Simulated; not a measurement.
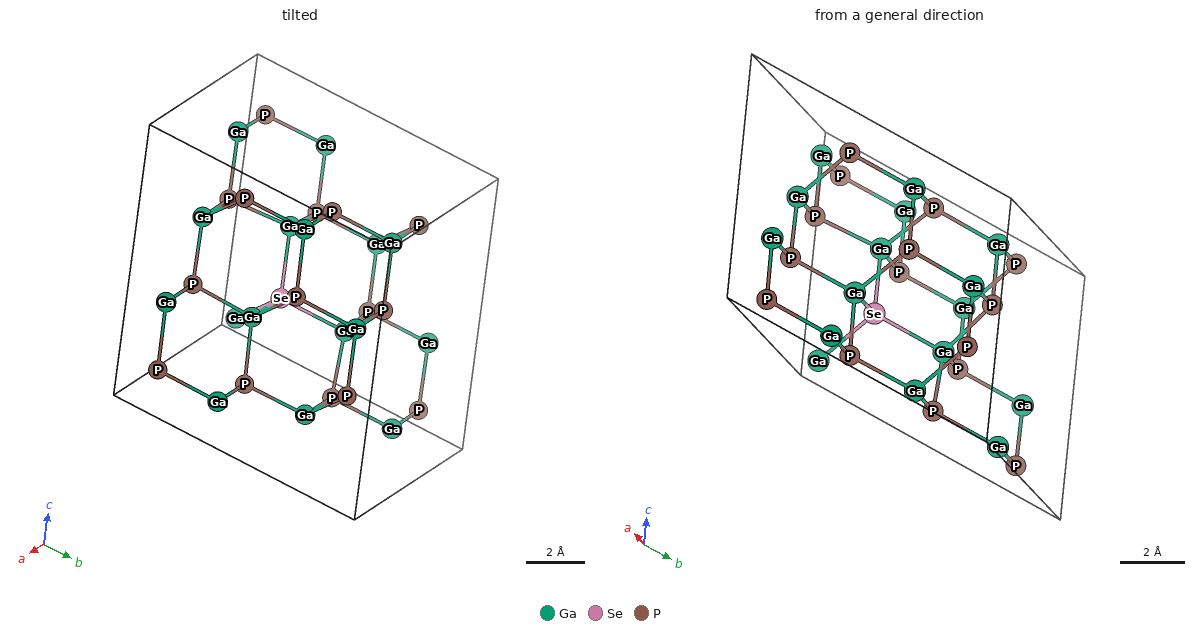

This ball-and-stick model is shown slightly off an axis and from a general direction. Lines trace the edges of the supercell. The host is GaP, in a cell of 32 sites, and the cell carries a charge of +1.

**Where does the cell differ from the host, and how?**

Selenium on a phosphorus site (a substitutional impurity). It is bonded to four Ga in a tetrahedral arrangement at about 2.5 Å.

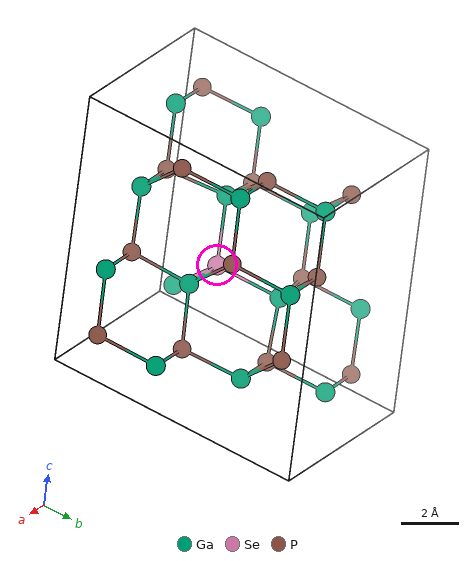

The same cell with a ring at the defect's site.

The atoms were relaxed in the host's cell with DFT PBEsol, scalar-relativistic, plane waves, PAW.

Time and hardware: the PBEsol relaxation behind this (32 atoms in its input) needed 19 s of wall time on 8 threads of Arm Neoverse V1, with a peak memory of 1.5 GiB. The machine was shared with other jobs. The program was a development build.
